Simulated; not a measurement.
System: ZrS$_{2}$.

```
Zr S
1.0
    -7.37042   -6.38297    6.75791
     7.37042   -6.38297   -6.75791
     7.37042    6.38297    6.75791
Zr S
16 32
Direct
  0.75000 0.87500 0.12500
  0.50000 0.50000 0.00000
  0.75000 0.12500 0.37500
  0.50000 0.75000 0.25000
  0.25000 0.37500 0.12500
  0.75000 0.37500 0.62500
  0.00000 0.00000 0.00000
  0.50000 0.00000 0.50000
  0.25000 0.62500 0.37500
  0.75000 0.62500 0.87500
  0.00000 0.25000 0.25000
  0.50000 0.25000 0.75000
  0.25000 0.87500 0.62500
  0.00000 0.50000 0.50000
  0.25000 0.12500 0.87500
  0.00000 0.75000 0.75000
  0.05951 0.91667 0.64284
  0.80951 0.54167 0.51784
  0.05951 0.16667 0.89284
  0.80951 0.79167 0.76784
  0.55951 0.41667 0.64284
  0.05951 0.41667 0.14284
  0.30951 0.04167 0.51784
  0.80951 0.04167 0.01784
  0.55951 0.66667 0.89284
  0.05951 0.66667 0.39284
  0.30951 0.29167 0.76784
  0.80951 0.29167 0.26784
  0.55951 0.91667 0.14284
  0.30951 0.54167 0.01784
  0.55951 0.16667 0.39284
  0.30951 0.79167 0.26784
  0.69049 0.70833 0.23216
  0.44049 0.33333 0.10716
  0.69049 0.95833 0.48216
  0.44049 0.58333 0.35716
  0.19049 0.20833 0.23216
  0.69049 0.20833 0.73216
  0.94049 0.83333 0.10716
  0.44049 0.83333 0.60716
  0.19049 0.45833 0.48216
  0.69049 0.45833 0.98216
  0.94049 0.08333 0.35716
  0.44049 0.08333 0.85716
  0.19049 0.70833 0.73216
  0.94049 0.33333 0.60716
  0.19049 0.95833 0.98216
  0.94049 0.58333 0.85716
```

Space group P-3m1; a cell that goes back to a database of computed crystals (as listed there, or changed since), not necessarily the ambient phase.

Level of theory: DFT PBE, scalar-relativistic, plane waves, PAW.

Q: What can the converged valence pseudo-density and electron localisation function tell about the bonding?

A: Zr–S (2.57 Å): ρ at the midpoint is about 0.43 e/Å³; the ELF peaks at about 0.85 in the valence shell of S, 0.8 Å from its nucleus, and is about 0.40 at the midpoint.

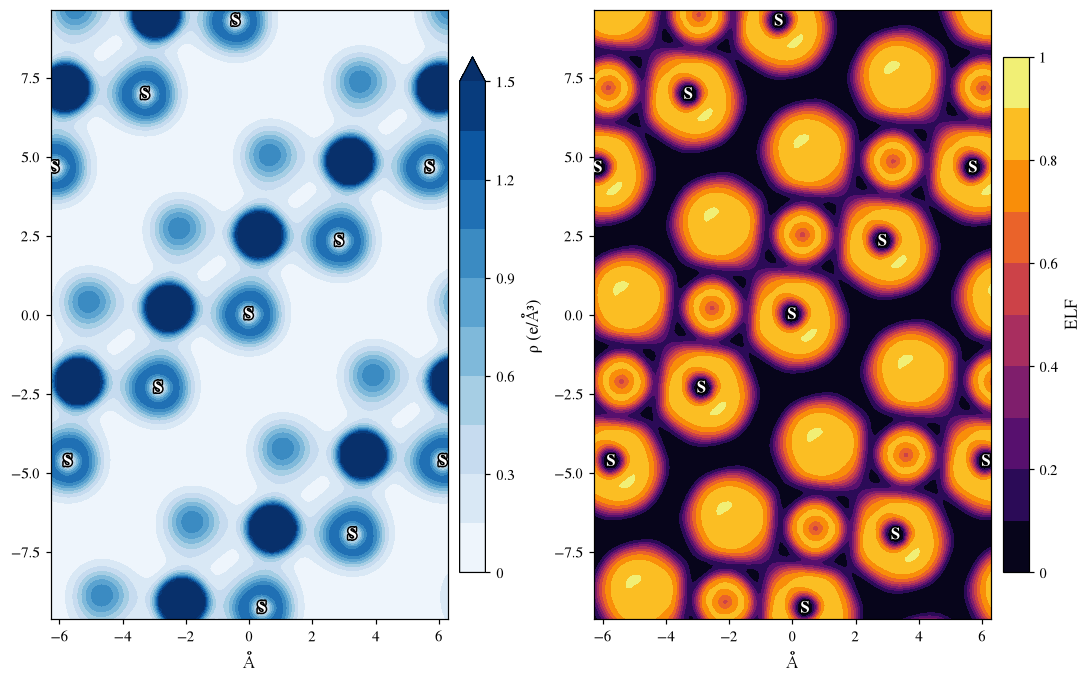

Computed valence pseudo-density and electron localisation function on the (011) plane of the calculation cell, in this order. Atoms just off the plane (Zr, 0.3 Å away and S, 0.7 Å away) can leave unmarked features too.

The density is the valence pseudo-density of a PAW calculation; it isn't the true density close to the nuclei.

Run time: a run of the PBE single point behind this (48 atoms in its input) needed 25 s on 4 threads of Intel Xeon Platinum 8375C (Ice Lake), with a peak memory of 4.7 GiB. Command: `dft run input.yaml --threads 4 --pin off --max-ram 6144MiB --backend cpu --events-out ev --progress --plain --runs-dir out`. The host was shared, so the time is rough. The program was a development build.
